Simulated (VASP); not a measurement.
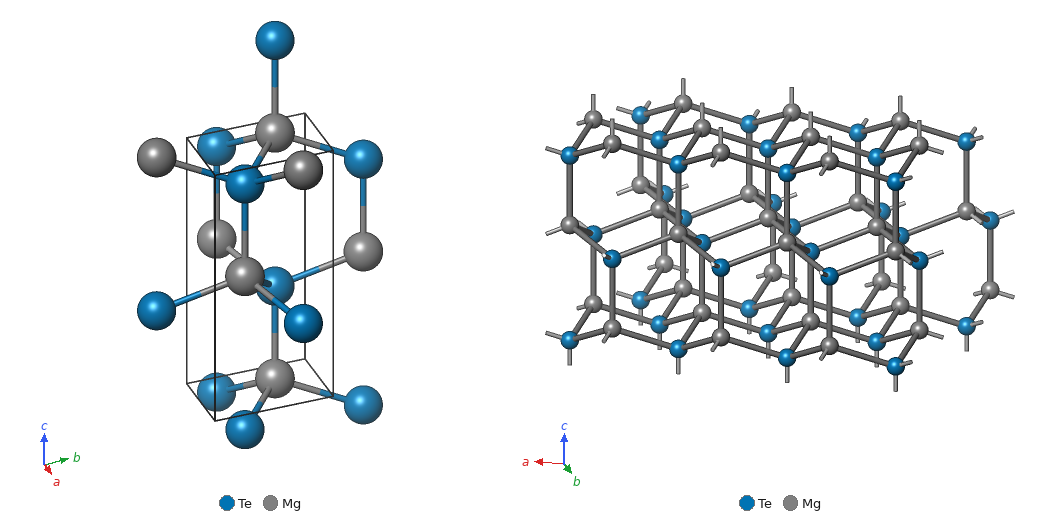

Left: the structure. Right: its underlying net. Nodes are coloured by element. Edges to nodes outside the piece are drawn as stubs.

MgTe (space group P6_3mc, No. 186). Coordinates: coordinates from a relaxation with VASP Kohn-Sham DFT of a periodic cell, PBE, VASP PAW PBE potentials, minimal, release 54 in VASP 6.6.1.

Bonds are taken as Mg–Te below 3.2 Å; no other contact counts. Simplification: prune 0- and 1-connected atoms, fold 2-connected ones into links.

The result is a uninodal 4-connected, three-periodic net: Te and Mg are 4-connected nodes. It is the lon net, known from lonsdaleite, wurtzite and tridymite. It is a single net, without interpenetration.

```json
{"node": "Te and Mg", "links": "4", "point symbol": "6⁶", "coordination sequence": "4 12 25 44 67 96 130 170 214 264"}
```

Time and hardware: the PBE cell relaxation behind this (4 atoms in its input) took 2.1 min of wall time on one MPI rank of Intel Xeon Platinum 8559C (Emerald Rapids). Command: `mpirun -np 1 vasp_std > vasp.out`. The host was shared with other jobs.
